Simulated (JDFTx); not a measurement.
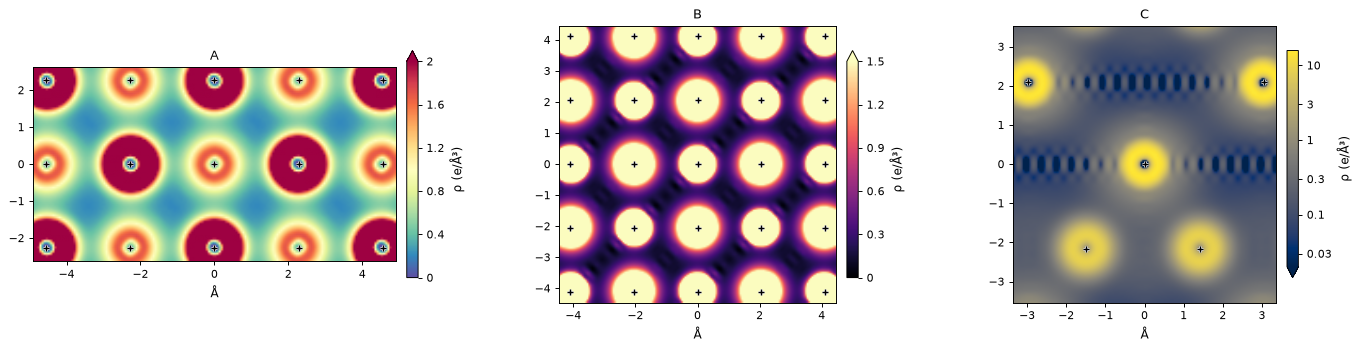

The valence electron density of 3 systems, each on a plane through atoms (crosses mark nuclei in the plane).

These are results of Kohn-Sham DFT of a periodic cell, PBEsol, PseudoDojo-SR-PBEsol-0.4.1-standard in JDFTx 1.7.0 (patched build), not measurements.

System 1: MgO, the (001) plane of the conventional cell. Space group Fm-3m; a cell that goes back to a database of computed crystals (as listed there, or changed since), not necessarily the ambient phase; computed pressure about 14 GPa in this cell.

```xyz
8
Lattice="4.1084 0.0000 0.0000 0.0000 4.1084 0.0000 0.0000 0.0000 4.1084" Properties=species:S:1:pos:R:3 pbc="T T T"
Mg    0.0000    0.0000    0.0000
Mg    2.0542    2.0542    0.0000
Mg    2.0542    0.0000    2.0542
Mg    0.0000    2.0542    2.0542
O     2.0542    0.0000    0.0000
O     0.0000    2.0542    0.0000
O     0.0000    0.0000    2.0542
O     2.0542    2.0542    2.0542
```

System 2: TiAs, the (110) plane of the conventional cell. Space group P1; a structure from a database of computed crystals, not necessarily the ambient phase; changed on purpose from its base cell (atoms moved at random by about 0.05 A); not relaxed (largest force 1.0 eV/Å); computed pressure about −3 GPa in this cell.

System 3: NbC, the (100) plane of the conventional cell. Space group Fm-3m; computed pressure about −19 GPa in this cell.

```cif
data_structure
_symmetry_space_group_name_H-M 'P 1'
_symmetry_Int_Tables_number 1
_cell_length_a 4.5568
_cell_length_b 4.5568
_cell_length_c 4.5568
_cell_angle_alpha 90.000
_cell_angle_beta 90.000
_cell_angle_gamma 90.000
_cell_volume 94.62
loop_
_atom_site_label
_atom_site_type_symbol
_atom_site_fract_x
_atom_site_fract_y
_atom_site_fract_z
_atom_site_occupancy
Nb1 Nb 0.00000 0.00000 0.00000 1
Nb2 Nb 0.50000 0.50000 0.00000 1
Nb3 Nb 0.50000 0.00000 0.50000 1
Nb4 Nb 0.00000 0.50000 0.50000 1
C1 C 0.50000 0.00000 0.00000 1
C2 C 0.00000 0.50000 0.00000 1
C3 C 0.00000 0.00000 0.50000 1
C4 C 0.50000 0.50000 0.50000 1
```

Which map belongs to which system?

Answer. Panel A is system 3, NbC: the plane holds Nb and C. Nb–C (2.28 Å): the density is about 0.52 e/Å³ at the midpoint. Panel B is system 1, MgO: the plane holds Mg and O. Mg–O (2.05 Å): ρ at the midpoint is about 0.37 e/Å³. Panel C is system 2, TiAs: the plane holds As and Ti. Ti–Ti (2.92 Å): ρ is about 0.23 e/Å³ halfway.

Wall time of the runs: PBEsol equation of state (2 runs, 2 atoms), 40 to 52 s each; PBEsol single point (4 atoms), 19 min. They ran on one thread of various Intel Xeon processors. Launch command of the longest: `jdftx -c 1 -i TiAs.in -o TiAs.out`. Each time covers all that its run computed. The hosts were shared, so the times are rough.
